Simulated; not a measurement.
Input structure:

```
Si C
1.0
     3.07600    0.00000    0.00000
     0.00000    5.32779    0.00000
     0.00000    0.00000    5.04800
Si C
4 4
Direct
  0.00000 0.29110 0.00000
  0.50000 0.20890 0.50000
  0.50000 0.79110 0.00000
  0.00000 0.70890 0.50000
  0.00000 0.37133 0.38500
  0.50000 0.12867 0.88500
  0.50000 0.87133 0.38500
  0.00000 0.62867 0.88500
```

### Say what kind of structure these coordinates give.

Formula: SiC. The structure has Cmc2_1 (No. 36) symmetry and a base-centred orthorhombic lattice. In the cell are 4 Si, 4 C, which makes 4 formula units. Si bonds to four C in a distorted tetrahedral arrangement at 1.86 to 1.99 Å. C sits among four Si in a distorted tetrahedral arrangement at 1.86 to 1.99 Å. The bonds build a three-dimensional framework.

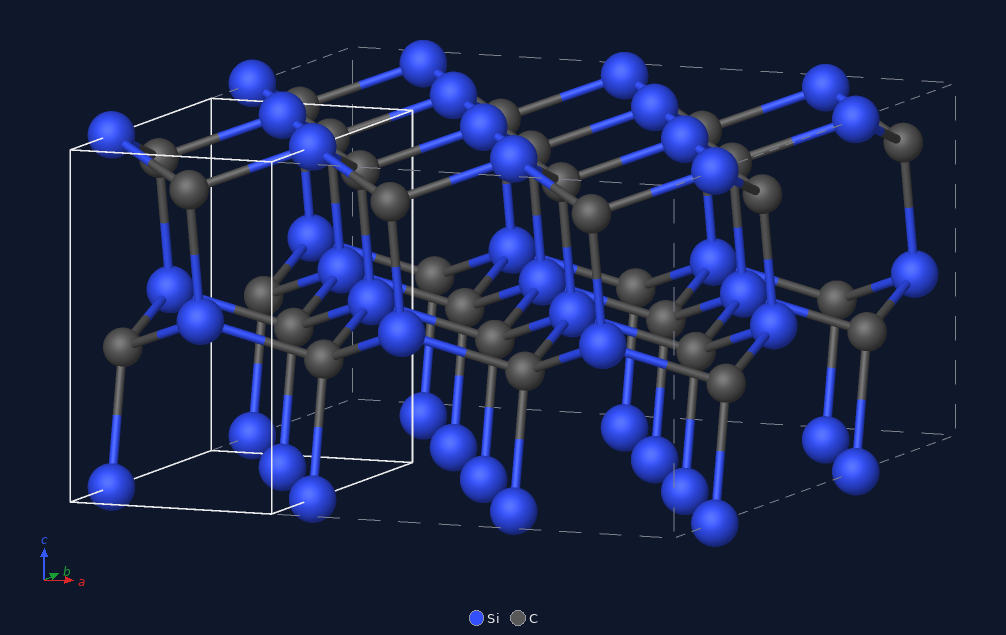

Ball-and-stick representation of a periodic structure, projected slightly off an axis. Shown are 3×2×1 repeats of the conventional unit cell, one of them outlined in solid lines. Colours: silicon blue, carbon dark grey.

Provenance: a structure as deposited in the Crystallography Open Database. The cell was then strained or its atoms displaced on purpose. It was run through an electronic-structure code as a DFT input.

At this level of theory the run's own cell isn't at rest (force components up to 1.7 eV/Å), so its distances can differ from those at equilibrium, the more so the softer the solid.

Run time: the r2SCAN single point behind this (4 atoms in its input) took 2.8 s (wall time) on 2 threads of AMD EPYC 9R45 (Zen 5), with a peak memory of 0.55 GiB. Launch command: `dft run input.yaml --threads 2 --pin off --max-ram 5120MiB --backend cpu --events-out ev --progress --plain --runs-dir out`. The host was shared with other jobs. The program was a development build.
